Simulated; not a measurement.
C: several calculations on one system

Part 1: A change

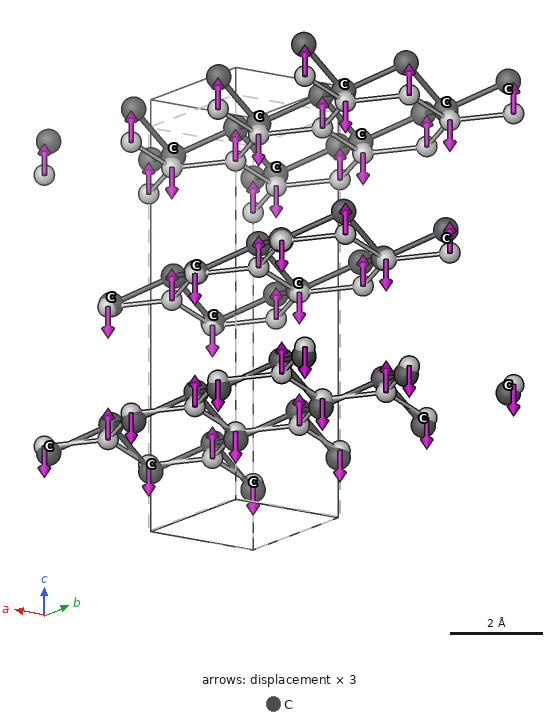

A symmetric starting cell of C, drawn pale, and a changed version of it, drawn solid. The purple arrows show how the atoms are displaced (without the part that the change of the cell carries along), magnified 3 times. Besides, the cell is strained by +7.0 % along c and −2.0 % across it (volume +2.7 %). The picture is a ball-and-stick view of the conventional cell (3 times the calculation's cell), repeated 2 × 3 × 1 with one cell outlined, seen from a free direction. Lengths and directions refer to the drawn axes.

Computed with DFT PBE, scalar-relativistic, plane waves, PAW. (plane-wave cutoff 420 eV; k-point mesh 15 × 15 × 15; occupations gaussian; smearing width 0.02 eV; no spin polarisation)

**How are the atoms displaced, and what does the calculation give?**

Atoms are displaced by 0.27 Å relative to the cell. No relaxation follows. The starting cell wasn't computed here and needn't be at equilibrium, so the pressure needn't be due to the change alone. The pressure is 0.8 GPa (not all of it need come from the change, since the unchanged cell can be under pressure at this level too). The principal stresses (compression positive) are −57.4 GPa along c and 30.0 GPa across it. The largest forces, 9.7 eV/Å, act on 2 C atoms of the calculation's cell. The forces point straight back along the displacements (cosine −1.00). Near-neighbour distances before and after: C–C 1.419 → 1.510 Å. The space group stays R-3m (No. 166).

Part 2: Distortion

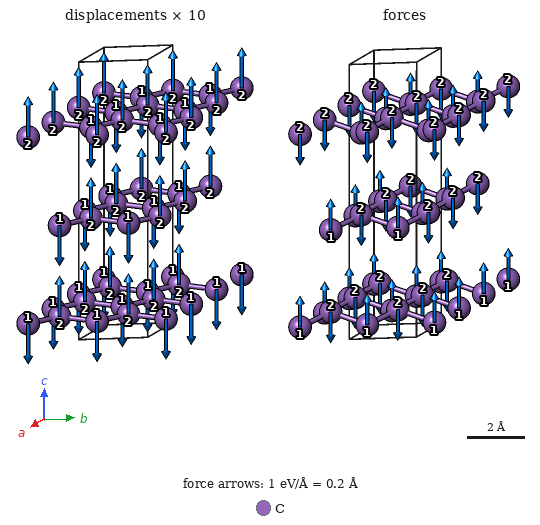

Left: a symmetric starting cell of C, with blue arrows for the displacements applied to it (without the part that the change of the cell carries along). Right: the displaced structure with the computed forces. Besides, the cell is strained by −1.0 % along c and −2.5 % across it (volume −5.9 %). A ball-and-stick model of the conventional cell (3 times the calculation's cell), repeated 3 × 2 × 1 with one cell outlined, seen slightly off an axis. Lengths and directions refer to the drawn axes.

Theory: DFT PBEsol, scalar-relativistic, plane waves, PAW. Set-up: plane-wave cutoff 420 eV; k-point mesh 15 × 15 × 15; occupations gaussian; smearing width 0.02 eV; no spin polarisation.

### How do the forces relate to the distortion?

Atoms are displaced by 0.15 Å relative to the cell: C1 0.15 Å along −c. No relaxation follows. The starting cell wasn't computed here and needn't be at equilibrium, so the pressure needn't be due to the change alone. The pressure is 14.7 GPa (not all of it need come from the change, since the unchanged cell can be under pressure at this level too). The principal stresses (compression positive) are −22.0 GPa along c and 33.0 GPa across it. The largest forces, 5.7 eV/Å, act on C1 and C2; on C1 it points along +c. The forces point straight back along the displacements (cosine −1.00). Near-neighbour distances before and after: C–C 1.419 → 1.426 Å. The space group stays R-3m (No. 166).

Part 3: Distortion

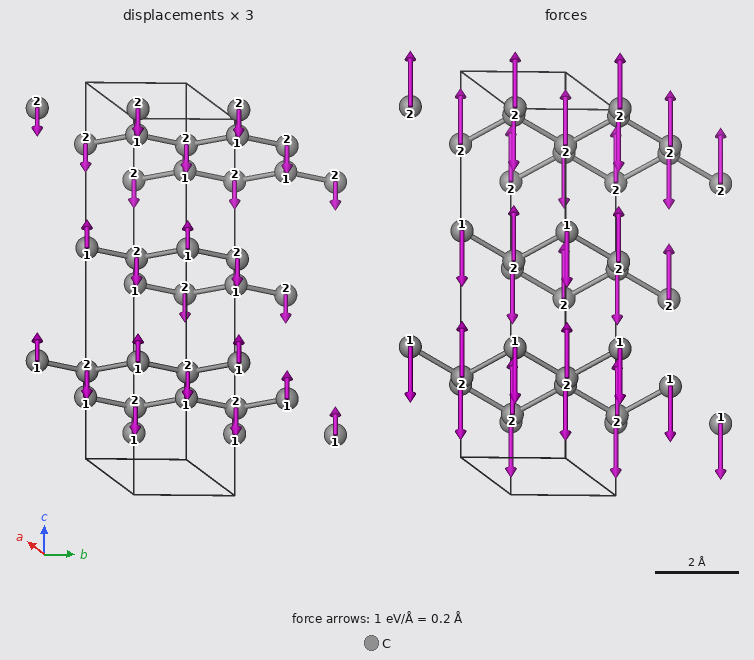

Left: a symmetric starting cell of C, with purple arrows for the displacements applied to it (without the part that the change of the cell carries along). Right: the displaced structure with the computed forces. Besides, the cell is strained by +2.6 % along c and +4.1 % across it (volume +11.1 %). The picture is a ball-and-stick view of the conventional cell (3 times the calculation's cell), repeated 2 × 2 × 1 with one cell outlined, seen from a free direction. Lengths and directions refer to the drawn axes.

All numbers below come from an electronic-structure code, DFT PBEsol, scalar-relativistic, plane waves, PAW. Set-up: plane-wave cutoff 420 eV; k-point mesh 15 × 15 × 15; occupations gaussian; smearing width 0.02 eV; no spin polarisation.

Where do the forces point?

Atoms are displaced by 0.26 Å relative to the cell: C1 0.26 Å along +c. No relaxation follows. The starting cell wasn't computed here and needn't be at equilibrium, so the pressure needn't be due to the change alone. Among the bonded contacts that change: C–C 1.419 → 1.545 Å. The space group stays R-3m (No. 166). The pressure is −31.0 GPa (not all of it need come from the change, since the unchanged cell can be under pressure at this level too). The principal stresses (compression positive) are −28.7 GPa along c and −32.2 GPa across it. The largest forces, 7.5 eV/Å, act on C1 and C2; on C2 it points along +c. The forces point straight back along the displacements (cosine −1.00).

Wall-clock times with 2 atoms in the input: PBEsol single point (2 runs), 2.7 to 3 s each; PBE single point, 4.1 s. They ran on one thread (processor not recorded). Launch command: `dft run input.yaml --threads 1 --pin off --max-ram 1331MiB --backend cpu --events-out ev --progress --plain --runs-dir out`. The times give a sense of scale, and aren't a controlled comparison. The program was a development build.
